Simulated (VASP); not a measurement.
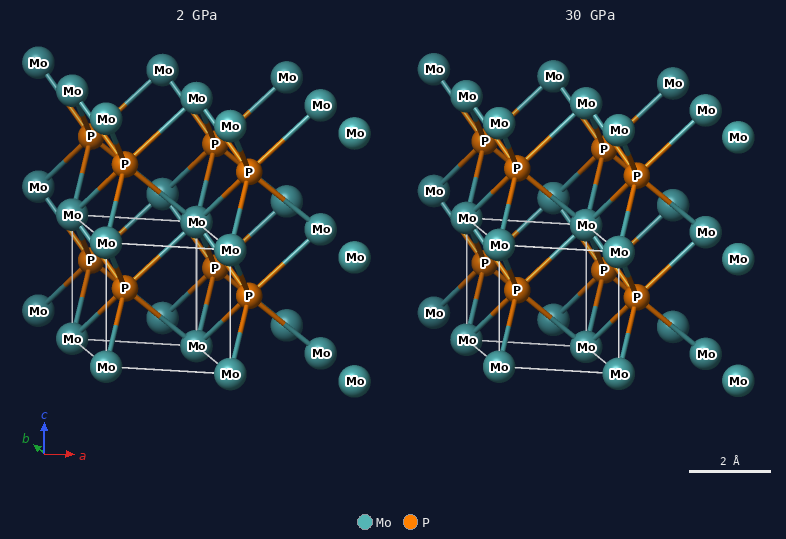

A crystal of MoP (set up in P-6m2), relaxed (cell and atoms) at several target pressures. The picture shows the first and the last member. The picture is a ball-and-stick view of the cell of the calculation, repeated 2 × 2 × 2 with one cell outlined, seen slightly off an axis.

Computed with VASP 6.6.1: PBEsol, VASP PAW PBE potentials, recommended. (plane-wave cutoff 600 eV; k-point mesh 10 × 10 × 8; occupations fermi-dirac; smearing width 0.05 eV; no spin polarisation)

```json
{"pressure (GPa)": "2", "volume (Å³/atom)": "14.021", "a (Å)": "3.197", "c (Å)": "3.168"}
{"pressure (GPa)": "5", "volume (Å³/atom)": "13.854", "a (Å)": "3.182", "c (Å)": "3.161"}
{"pressure (GPa)": "10", "volume (Å³/atom)": "?", "a (Å)": "?", "c (Å)": "?"}
{"pressure (GPa)": "20", "volume (Å³/atom)": "13.142", "a (Å)": "3.115", "c (Å)": "3.129"}
{"pressure (GPa)": "30", "volume (Å³/atom)": "12.759", "a (Å)": "3.078", "c (Å)": "3.111"}
```

Estimate the missing row from the others, and compare with the calculation.

A parabola through three neighbouring rows (2, 5, 20) gives, with Lagrange weights, (−0.9259)(14.021) + (1.7778)(13.854) + (0.1481)(13.142) = 13.594 Å³/atom. The calculation gives 13.596 Å³/atom (a = 3.158 Å, c = 3.149 Å). The estimate is 0.002 Å³/atom too low. From the first member to the last: Mo–Mo 3.197 → 3.078 Å, Mo–P 2.432 → 2.362 Å.

The whole series:

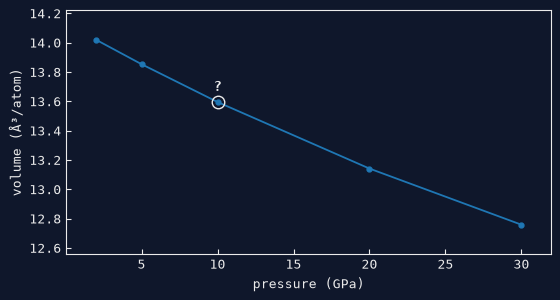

Time and hardware: 5 timed runs behind this (PBEsol cell relaxation; inputs of 2 atoms) took 71 s to 2.4 min of wall time each (median 1.9 min), on one MPI rank of Intel Xeon Platinum 8488C (Sapphire Rapids). Launch command: `mpirun -np 1 vasp_std > vasp.out`. The hosts were shared with other jobs, which can slow a run.
